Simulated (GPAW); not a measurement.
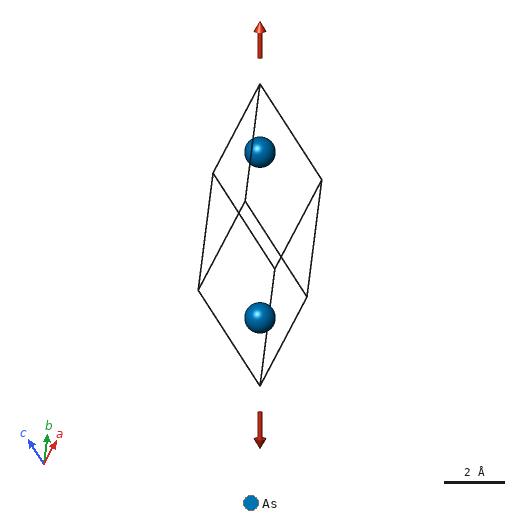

As, α-arsenic (A7) type, space group R-3m (No. 166). The run's cell of 2 atoms is drawn unstrained, with atoms on its boundary repeated; the arrows mark the Cartesian direction z, along which it is stretched or compressed while the other dimensions are held. The atoms keep their fractional positions. The cell is a structure as deposited in the Crystallography Open Database.

Alike in all runs: GPAW 26.7.0; functional PBEsol; potentials PAW data sets generated in the run's folder for this functional; cutoff 600 eV; k mesh 9 × 9 × 9 on the run's cell of 2 atoms; occupations fermi-dirac, width 0.05 eV; no spin polarisation; no spin-orbit coupling. Stress is positive in compression, averaged over the directions named.

| strain (%) | ΔE (meV/atom) | stress along z (GPa) | stress across, x/y (GPa) |
| --- | --- | --- | --- |
| −4 | 7.9 | 3.12 | 3.20 |
| −2 | 1.9 | 1.42 | 1.94 |
| −1 | 0.5 | 0.66 | 1.34 |
| 0 | 0.0 | -0.05 | 0.77 |
| +1 | ? | ? | ? |
| +2 | 1.9 | -1.42 | -0.28 |
| +4 | 7.4 | -2.69 | -1.23 |

Question: Fit the stress along the strain with a parabola, read off its slope at zero strain, and fill in the missing row.

Answer: The slope at zero strain is -72 GPa per unit strain, so the clamped-ion stiffness of this cell along z (C33 in these Cartesian axes) is about 72 GPa. The fit puts the stress at +1 % at -0.77 GPa. The run gave -0.75 GPa along, 0.23 GPa across and ΔE = 0.5 meV/atom.

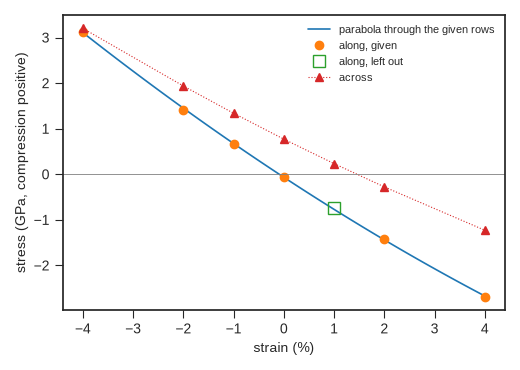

Stress against strain. The gaps aren't listed, since this mesh can miss the band edges.

Caveat: the density grid can change from cell to cell, which puts small steps into energies and stress.

Time and hardware: 7 timed runs behind this (PBEsol single point; inputs of 2 atoms) needed 21 to 33 s of wall time each (median 26 s), on one thread of Intel Xeon Platinum 8488C (Sapphire Rapids). The hosts were shared with other jobs, which can slow a run.
